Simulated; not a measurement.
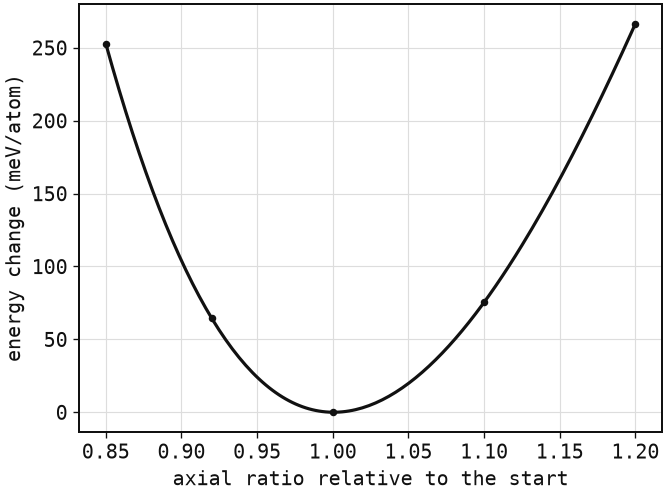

The figure shows the energy change against relative axial ratio for AlGaN₂, space group P3m1 (No. 156).

The given structure:
```yaml
crystal:
  lattice:
    - [3.14528, 0.00000, 0.00000]
    - [-1.57264, 2.72389, 0.00000]
    - [0.00000, 0.00000, 5.09689]
  atoms:
    - { symbol: Al, position: [0.00000, 0.00000, 0.99926] }
    - { symbol: Ga, position: [0.66667, 0.33333, 0.49717] }
    - { symbol: N, position: [0.66667, 0.33333, 0.11180] }
    - { symbol: N, position: [0.00000, 0.00000, 0.62816] }
```

Computed with an electronic-structure code: deformation of a crystal at fixed volume, lengths along the axis scaled against those across it, fractional coordinates fixed, by plane-wave density functional theory with PAW datasets, free energies less that of the undisturbed cell, pressure positive in compression; scalar-relativistic. Level: LDA, no spin polarisation.

wave cutoff 420 eV; k mesh 9×9×6; occupations Gaussian; smearing width 0.05 eV; k shift (0, 0, 0) (mesh steps); start as given; path axial; axis direction (0, 0, 1) (Cartesian unit vector).

From this curve and the settings, what does the calculation give for the pressure and gap on the k mesh at the same points?

The pressure goes from 2.226 GPa at relative axial ratio 0.85 to 3.605 GPa at 1.20, not monotonically, with a low of −4.995 GPa at 1.00, and changes sign near 0.88 and 1.14. The gap on the k mesh stays open and runs from 2.681 eV at relative axial ratio 0.85 to 1.365 eV at 1.20, with its largest value, 2.891 eV, at 1.00.

| axial ratio relative to the start | pressure (GPa) | gap on the k mesh (eV) |
| --- | --- | --- |
| 0.85 | 2.226 | 2.681 |
| 0.92 | −3.311 | 2.831 |
| 1.00 | −4.995 | 2.891 |
| 1.10 | −2.373 | 2.359 |
| 1.20 | 3.605 | 1.365 |

Caveats: odd k mesh can miss points on the zone edge; reference crystal is not relaxed; the atomic fractions, and in a volume scan the shape, are frozen while scaling, which makes layered, chain and framework solids too stiff.

Time and hardware: 5 of the runs behind this (LDA single point; inputs of 4 atoms) took 4.3 to 6.3 s of wall time each (median 4.8 s), on one thread of Intel Xeon Platinum 8488C (Sapphire Rapids). Launch command: `dft run input.yaml --threads 1 --pin off --max-ram 2560MiB --backend cpu --events-out ev --progress --plain --runs-dir out`. The hosts were shared, and the program was a development build.
